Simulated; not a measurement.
Run report: MgS, geometry relaxation

System: MgS (Fm-3m, 2 atoms in the cell).
Method: DFT PBEsol, scalar-relativistic, plane waves, PAW, no spin polarisation.

The structure derives from an entry of the Crystallography Open Database. Figures and captions count atoms from 1; the log counts them from 0 in places.

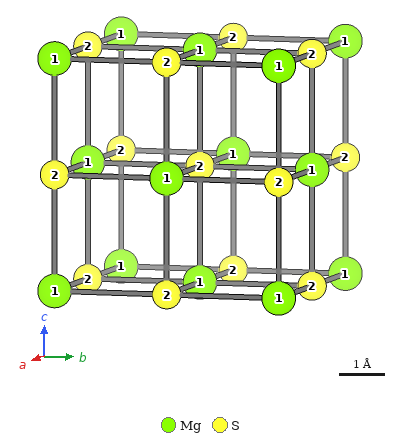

The starting structure (ball-and-stick view of the cell 4 times as large as that of the calculation, set on its symmetry axes, seen slightly off an axis; atoms are numbered from 1 in the order of the input). An atom can appear more than once, as a periodic image. Near neighbours in the periodic cell (some may lie outside the picture): Mg has 6 S at 2.60 Å; S has 6 Mg at 2.60 Å.

**The input**
```yaml
crystal:
  lattice:
    - [0.0, 2.60165, 2.60165]
    - [2.60165, 0.0, 2.60165]
    - [2.60165, 2.60165, 0.0]
  atoms:
    - { symbol: Mg, position: [0.0, 0.0, 0.0] }
    - { symbol: S, position: [0.5, 0.5, 0.5] }
basis:
  ecutwfc: 420
kpoints:
  mp_grid: { grid: [8, 8, 8] }
hamiltonian:
  xc: pbesol
scf:
  occupations: { method: gaussian, width: 0.02 }
output:
  forces: true
  stress: true
  eigenvalues: true
  write_density: true
  write_potential: true
  elf: true
  volumetric_format: npy
relax:
  adjacent_minimum: "off"
  f_tol: 0.005
  max_steps: 80
  cell: { stress_tol: 0.05 }
```

Launch command:
```bash
dft run input.yaml --threads 1 --pin off --max-ram 2560MiB --backend cpu --events-out ev --progress --plain --runs-dir out
```

**Output**
```
Engine: dft, aarch64-unknown-linux-gnu
Pseudopotentials: kind: paw
Pseudopotential: Mg, paw, valence charge 10, recommended cutoff 420 eV (normal), Mg.paw
Pseudopotential: S, paw, valence charge 6, recommended cutoff 420 eV (normal), S.paw
Functional definition: PBEsol
  exchange = pbesol_x
  correlation = pbesol_c
Crystal: 2 atoms, lattice volume = 35.219 Å³
Basis set: ecut = 420 eV, 701 PW (Γ), exchange–correlation on 50×50×50 points (8 copies of the dense FFT grid, shifted against one another)
Bands: 12, of which v1, the nominal top of the filled ones, is band 8 counted from 1 (7 counted from 0)
Symmetry: 48 space group operations
Space group: Fm-3m (ITA 225), of the structure as read, at distance tolerance 3.3e-5 Å
k-points: 29 of 512
Non-local potential: Mg, projectors of the file, l = 0: 3, l = 1: 2, l = 2: 1
Non-local potential: S, projectors of the file, l = 0: 2, l = 1: 2, l = 2: 2
PAW form: soft (Blöchl's): semilocal exchange-correlation on the pseudo side does not see the compensation charge
PAW frozen core: Mg, regenerated for the run's functional, and the local potential with it (the file was generated under x = pbe(κ = 0.804, μ = 0.2195149727645171), c = pbe(β = 0.06672455060314922))
PAW frozen core: S, regenerated for the run's functional, and the local potential with it (the file was generated under x = pbe(κ = 0.804, μ = 0.2195149727645171), c = pbe(β = 0.06672455060314922))
PAW one-centre angular grid: Mg, 110 points (default); XC on 64 Gauss nodes
PAW one-centre angular grid: S, 110 points (default); XC on 64 Gauss nodes
Initial density: superposition of atomic densities (neutral atoms: chi_scale 0, normalization atom), corrected by the library's trained network
Initial wavefunctions: pseudopotential atomic-orbital guess
Functional: x = pbesol(κ = 0.804, μ = 0.12345679012345678), c = pbesol(β = 0.046)
SCF iter   1: F=—  HF=-2799.919192 eV  |F-HF|=—  |Δ(HF+E_count)|=         —  Δρ=3.81e-3  dr2=7.16e-3  ethr=1.77e-3  ⟨swp⟩=7.0  Hψ=2150  notcnv=0
preconditioner: auto → none  [insulator: Δε(μ)=2.637 eV  Ē_g=11.644 eV  σ=0.020 eV  W_gap=1.00  n_scr=8 (ndim 8)  ℏωp=17.7 eV  f_vac=0.000  D(μ)=0.00/eV (n_scr^D=0)  ε∞_Penn≈3.3]
SCF iter   2: F=—  HF=-2799.916361 eV  |F-HF|=—  |Δ(HF+E_count)|=   2.83e-3  Δρ=1.14e-3  dr2=3.18e-4  ethr=4.47e-5  ⟨swp⟩=2.1  Hψ=798  notcnv=0
SCF iter   3: F=—  HF=-2799.916362 eV  |F-HF|=—  |Δ(HF+E_count)|=   9.50e-7  Δρ=3.74e-4  dr2=2.73e-5  ethr=1.99e-6  ⟨swp⟩=2.1  Hψ=570  notcnv=0
SCF iter   4: F=—  HF=-2799.916384 eV  |F-HF|=—  |Δ(HF+E_count)|=   2.17e-5  Δρ=4.38e-5  dr2=4.49e-7  ethr=1.70e-7  ⟨swp⟩=1.0  Hψ=348  notcnv=0
iter 5 did not close the SCF: its close was put off for the readings that it lacked (scf_convergence_deferred on its scf_iter line)
SCF iter   5: F=-2799.916384 eV  HF=-2799.916384 eV  |F-HF|=1.45e-9  |Δ(HF+E_count)|=   2.23e-7  Δρ=4.14e-6  dr2=1.69e-9  ethr=2.81e-9  ⟨swp⟩=2.1  Hψ=556  notcnv=0
SCF iter   6: F=-2799.916384 eV  HF=-2799.916384 eV  |F-HF|=4.55e-13  |Δ(HF+E_count)|=   1.41e-9  Δρ=2.06e-7  dr2=4.61e-12  ethr=1.06e-11  ⟨swp⟩=4.1  Hψ=1629  notcnv=0
SCF 1 converged in 6 iterations: F = -2799.916384 eV  dr2 = 4.61e-12
  greatest PAW one-centre occupation: 1.000 electrons in one spin orbital (limit 2), on the Mg atom at site 0 (counted from 0), in its partial waves of l = 0
relax step   1: F+E_penalty+E_count = -2799.91638398 eV  Δ(F+E_penalty+E_count) = +0.000e0 eV  max|allowed force component| = 2.235e-30 eV/Å  Δτ_max = 0.0000 Å  P = -0.935 GPa  Ω = 35.219 Å³  (6 SCF iters, accepted)
Crystal: 2 atoms, lattice volume = 34.857 Å³
Initial density: handed on by an earlier stage of this run
Initial wavefunctions: those handed on with the density
iter 1 solved again at ethr=2.37e-7 eV; its pass at ethr=3.10e-3 eV (dr2=3.79e-5 eV) is discarded
SCF iter   1: F=—  HF=-2799.917636 eV  |F-HF|=—  |Δ(HF+E_count)|=         —  Δρ=2.80e-4  dr2=3.45e-5  ethr=2.37e-7  ⟨swp⟩=2.0  Hψ=2460  notcnv=0
preconditioner: auto → none  [insulator: Δε(μ)=2.722 eV  Ē_g=11.737 eV  σ=0.020 eV  W_gap=1.00  n_scr=8 (ndim 8)  ℏωp=17.8 eV  f_vac=0.000  D(μ)=0.00/eV (n_scr^D=0)  ε∞_Penn≈3.3]
SCF iter   2: F=—  HF=-2799.917632 eV  |F-HF|=—  |Δ(HF+E_count)|=   3.51e-6  Δρ=1.29e-4  dr2=5.52e-6  ethr=2.16e-7  ⟨swp⟩=2.0  Hψ=580  notcnv=0
SCF iter   3: F=—  HF=-2799.917631 eV  |F-HF|=—  |Δ(HF+E_count)|=   1.08e-6  Δρ=3.00e-5  dr2=2.81e-7  ethr=3.45e-8  ⟨swp⟩=2.0  Hψ=550  notcnv=0
SCF iter   4: F=-2799.917631 eV  HF=-2799.917631 eV  |F-HF|=7.62e-9  |Δ(HF+E_count)|=   1.60e-8  Δρ=6.22e-6  dr2=1.27e-8  ethr=1.25e-9  ⟨swp⟩=9.2  Hψ=2267  notcnv=0
SCF 2 converged in 4 iterations: F = -2799.917631 eV  dr2 = 1.27e-8
relax step   2: F+E_penalty+E_count = -2799.91763092 eV  Δ(F+E_penalty+E_count) = -1.247e-3 eV  max|allowed force component| = 2.572e-30 eV/Å  Δτ_max = 0.0000 Å  P = -0.152 GPa  Ω = 34.857 Å³  energy of the carried Pulay correction = +1.182e-5 eV  (4 SCF iters, dr2 threshold 2.00e-7 eV, accepted)
Crystal: 2 atoms, lattice volume = 34.788 Å³
Basis set: ecut = 420 eV, 645 PW (Γ), exchange–correlation on 50×50×50 points (8 copies of the dense FFT grid, shifted against one another)
iter 1 solved again at ethr=8.63e-9 eV; its pass at ethr=3.10e-3 eV (dr2=1.38e-6 eV) is discarded
SCF iter   1: F=—  HF=-2799.917657 eV  |F-HF|=—  |Δ(HF+E_count)|=         —  Δρ=5.43e-5  dr2=1.26e-6  ethr=8.63e-9  ⟨swp⟩=2.0  Hψ=2456  notcnv=0
preconditioner: auto → none  [insulator: Δε(μ)=2.726 eV  Ē_g=11.749 eV  σ=0.020 eV  W_gap=1.00  n_scr=8 (ndim 8)  ℏωp=17.8 eV  f_vac=0.000  D(μ)=0.00/eV (n_scr^D=0)  ε∞_Penn≈3.3]
SCF iter   2: F=—  HF=-2799.917666 eV  |F-HF|=—  |Δ(HF+E_count)|=   8.70e-6  Δρ=2.61e-5  dr2=2.19e-7  ethr=7.89e-9  ⟨swp⟩=2.0  Hψ=580  notcnv=0
SCF iter   3: F=-2799.917666 eV  HF=-2799.917666 eV  |F-HF|=2.24e-9  |Δ(HF+E_count)|=   2.98e-8  Δρ=5.43e-6  dr2=9.70e-9  ethr=3.63e-10  ⟨swp⟩=8.7  Hψ=2268  notcnv=0
SCF 3 converged in 3 iterations: F = -2799.917666 eV  dr2 = 9.70e-9
relax step   3: F+E_penalty+E_count = -2799.91766574 eV  Δ(F+E_penalty+E_count) = -3.482e-5 eV  max|allowed force component| = 1.407e-29 eV/Å  Δτ_max = 0.0000 Å  P = +0.003 GPa  Ω = 34.788 Å³  energy of the carried Pulay correction = +1.410e-5 eV  (3 SCF iters, dr2 threshold 5.81e-8 eV, accepted)
Initial wavefunctions: pseudopotential atomic-orbital guess (no wavefunctions were taken with the density)
iter 1 solved again at ethr=4.39e-6 eV; its pass at ethr=3.10e-3 eV (dr2=7.02e-4 eV) is discarded
SCF iter   1: F=—  HF=-2799.917642 eV  |F-HF|=—  |Δ(HF+E_count)|=         —  Δρ=6.25e-6  dr2=7.23e-9  ethr=4.39e-6  ⟨swp⟩=2.2  Hψ=2779  notcnv=0
eigensolver tolerance schedule: the retry pair's looser diagonalisation over-reported the residual by 97161.69 of it (diagonalisation noise at an unbounded share of the residual, at the tolerance the schedule requests for it); recorded, not acted on — ethr = c·dr2/N_el stays at c = 1.0e-1
preconditioner: auto → none  [insulator: Δε(μ)=2.727 eV  Ē_g=11.749 eV  σ=0.020 eV  W_gap=1.00  n_scr=8 (ndim 8)  ℏωp=17.8 eV  f_vac=0.000  D(μ)=0.00/eV (n_scr^D=0)  ε∞_Penn≈3.3]
SCF iter   2: F=—  HF=-2799.917650 eV  |F-HF|=—  |Δ(HF+E_count)|=   8.38e-6  Δρ=3.06e-6  dr2=1.94e-9  ethr=4.52e-11  ⟨swp⟩=4.0  Hψ=836  notcnv=0
SCF iter   3: F=—  HF=-2799.917650 eV  |F-HF|=—  |Δ(HF+E_count)|=  5.85e-10  Δρ=1.27e-6  dr2=2.46e-10  ethr=1.21e-11  ⟨swp⟩=2.4  Hψ=597  notcnv=0
SCF iter   4: F=-2799.917650 eV  HF=-2799.917650 eV  |F-HF|=6.82e-12  |Δ(HF+E_count)|=  2.58e-10  Δρ=2.34e-7  dr2=1.75e-11  ethr=1.00e-12  ⟨swp⟩=4.1  Hψ=1498  notcnv=0
SCF 4 converged in 4 iterations: F = -2799.917650 eV  dr2 = 1.75e-11
relax step   4: F+E_penalty+E_count = -2799.91765007 eV  Δ(F+E_penalty+E_count) = +1.567e-5 eV  max|allowed force component| = 1.032e-29 eV/Å  Δτ_max = 0.0000 Å  P = +0.003 GPa  Ω = 34.788 Å³  stress off target by 3.16e-3 GPa  SCF on the basis re-selected at this cell (its energy is not comparable with the rows above)  (4 SCF iters)
```

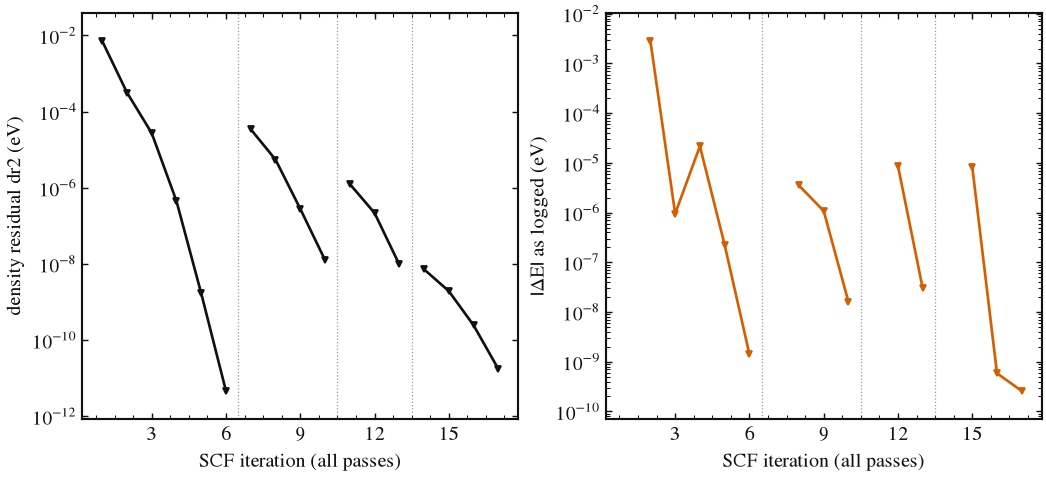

Convergence of the self-consistent field: density residual dr2 and size of the energy change against the SCF iteration. The dotted lines part the SCF passes of the relaxation: geometry steps, rejected trials and re-solves on a re-selected basis. The passes take 6, 4, 3 and 4 iterations.

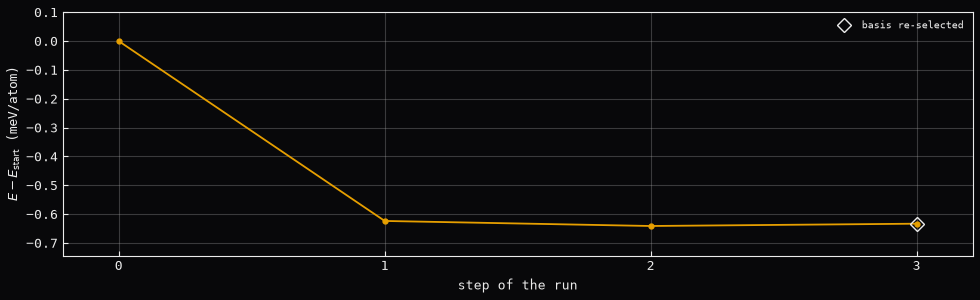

Progress of the relaxation, step by step (the first geometry is step 0 here and step 1 in the log). The energy falls by 0.6 meV per atom in 2 geometry steps. All forces vanish by symmetry, so only the cell relaxes. Pressure: −0.94 GPa at the start and 0.00 GPa at the end. The atoms keep their places relative to the cell (all moves are under 0.005 Å). A last SCF at the same geometry on a re-selected plane-wave basis shifts the energy by +0.0 meV per atom.

```
basis re-selected at this cell: Δ(F+E_penalty+E_count) = +1.567e-5 eV, ΔP = +0.000 GPa vs the last step (what re-selecting the basis moved, of the pressure what is left beyond the Pulay correction that the steps carried, after the strain that the cell walked since its last selection, with what the two solves' SCF thresholds leave and, on support functions, any second-order correction that the steps lacked; it is no measure of the basis error at this ecutwfc). This SCF's stress stands 3.16e-3 GPa from its target on what of the cell is left free (relax.cell.stress_tol is 5.00e-2 GPa) and its largest allowed force component is 1.03e-29 eV/Å (relax.f_tol is 5.00e-3 eV/Å): within both
SCF converged after 4 iterations
Free energy (F): -2799.917650 eV
Harris-Foulkes:  -2799.917650 eV  (|F-HF|=6.82e-12)
Internal energy: -2799.917650 eV  (E = F + TS)
E sigma→0 (E₀):  -2799.917650 eV
Fermi energy:    7.841034 eV
--- Per-component energies (eV) ---
  E_band       = -328.625832
  E_kinetic    = 185.159798
  E_local      = -1659.545612  (includes V_loc(G=0)·N_el)
  E_nonlocal   = 124.264926
  E_hartree    = 590.231708
  E_xc         = -126.442642
  E_vxc        = -126.748681  (∫ρ·V_xc dr)
  E_paw        = -865.672632  (= ΣΔE_a)
  E_vpaw       = -32.219721  (= ΣTr[D̂ρ^β])
  E_aug_tail   = -0.000003  (compensation charges beyond the density's cutoff)
  E_ewald      = -1048.034005
  E_core_change = 0.120812  (= ΣΔE_core)
  E_smearing   = -0.000000  (= −TS)
  E_closure    = 0.000000  (closes the sum)
  Σ components = -2799.917650   (vs F -2799.917650, Δ=0.00e0)
--- Forces (eV/Å), atoms counted from 1 ---
  atom   1  Mg    -0.00000000     0.00000000     0.00000000
  atom   2  S      0.00000000    -0.00000000    -0.00000000
  max |Σ_I F_I| component: 1.64e-29 eV/Å
--- Stress (GPa, compression-positive) ---
        0.003158      -0.000000      -0.000000
       -0.000000       0.003158      -0.000000
       -0.000000      -0.000000       0.003158
  P = ⅓ Tr σ = 0.0032 GPa (0.032 kbar)
--- Band table (eV; the first three rows and the last of 29) ---
  k-point 0: bands = ["-67.8175", "-34.7580", "-34.7580", "-34.7580", "-6.2739", "6.4777", "6.4777", "6.4777", "10.1678", "14.2831", "14.2831", "14.2831"]
  k-point 1: bands = ["-67.8175", "-34.7590", "-34.7581", "-34.7581", "-6.1173", "5.4014", "6.3724", "6.3724", "10.9721", "13.9733", "14.5382", "14.5382"]
  k-point 2: bands = ["-67.8173", "-34.7616", "-34.7584", "-34.7584", "-5.6925", "3.6012", "6.1436", "6.1436", "11.3466", "14.1918", "14.1918", "14.7379"]
  k-point 28: bands = ["-67.8170", "-34.7626", "-34.7626", "-34.7608", "-4.4807", "3.1486", "3.1486", "4.0526", "11.7237", "14.3091", "14.3091", "14.4836"]
--- Relaxed structure (3 steps of the walk, 3 accepted, 1 SCFs on fresh bases) ---
  F+E_penalty+E_count = -2799.91765007 eV   max|allowed force component| = 1.032e-29 eV/Å   (the final SCF, on the basis selected at the relaxed cell)
  cell:  # Å, volume = 34.7878 Å³
    - [-3.681406293767064e-33, 2.5909905693918107, 2.5909905693918107]
    - [2.5909905693918107, -1.7833802115134564e-33, 2.5909905693918107]
    - [2.5909905693918107, 2.5909905693918107, -6.369215041119491e-35]
  atoms:
    - { symbol: Mg, position: [9.638964818035553e-38, -3.855585927075705e-37, -7.711171854079521e-37] }
    - { symbol: S, position: [0.49999999999999994, 0.49999999999999994, 0.49999999999999994] }
```

**Trajectory as extended XYZ (Å, eV, eV/Å), 4 frames, from step=1 to step=4**
```
2
Lattice="0.0000 2.6016 2.6016 2.6016 0.0000 2.6016 2.6016 2.6016 0.0000" Properties=species:S:1:pos:R:3:forces:R:3 step=1 energy=-2799.91638 pressure_GPa=-0.94
Mg    0.0000    0.0000    0.0000    0.0000   0.0000   0.0000
S     2.6016    2.6016    2.6016    0.0000   0.0000   0.0000
2
Lattice="0.0000 2.5927 2.5927 2.5927 0.0000 2.5927 2.5927 2.5927 0.0000" Properties=species:S:1:pos:R:3:forces:R:3 step=2 energy=-2799.91763 pressure_GPa=-0.15
Mg    0.0000    0.0000    0.0000    0.0000   0.0000   0.0000
S     2.5927    2.5927    2.5927    0.0000   0.0000   0.0000
2
Lattice="0.0000 2.5910 2.5910 2.5910 0.0000 2.5910 2.5910 2.5910 0.0000" Properties=species:S:1:pos:R:3:forces:R:3 step=3 energy=-2799.91767 pressure_GPa=0.00
Mg    0.0000    0.0000    0.0000    0.0000   0.0000   0.0000
S     2.5910    2.5910    2.5910    0.0000   0.0000   0.0000
2
Lattice="0.0000 2.5910 2.5910 2.5910 0.0000 2.5910 2.5910 2.5910 0.0000" Properties=species:S:1:pos:R:3:forces:R:3 step=4 energy=-2799.91765 pressure_GPa=0.00
Mg    0.0000    0.0000    0.0000    0.0000   0.0000   0.0000
S     2.5910    2.5910    2.5910    0.0000   0.0000   0.0000
```

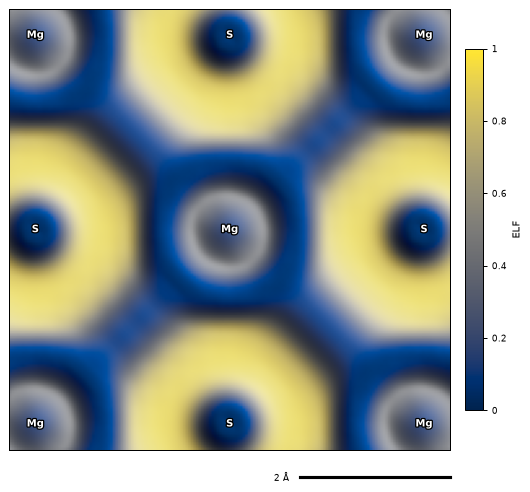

Electron localisation function on the (100) plane of the conventional cell. The section cuts through Mg and S sites. Mg–S (2.59 Å): the ELF is about 0.75 at the midpoint, which marks ionic bonding with no shared pair. The fields are those of the smooth PAW valence density.

**Summary**

| quantity | value |
| --- | --- |
| outcome | converged |
| space group (tolerance 0.01 Å) | Fm-3m (225) |
| electrons treated | 16 |
| free energy | −2799.9177 eV |
| Fermi energy | 7.841 eV |
| gap on the k-point mesh | 2.73 eV |
| pressure | 0.00 GPa |
| final volume | 34.79 Å³ |
| largest force (length of the vector) at the end | under 0.001 eV/Å |
| final cell | a = 3.664 Å, b = 3.664 Å, c = 3.664 Å, α = 60.00°, β = 60.00°, γ = 60.00° |
| hardware | 1 thread of Arm Neoverse V1, 24 GiB of memory available, shared host |
| wall time | 4.1 s |
| peak memory | 0.28 GiB |
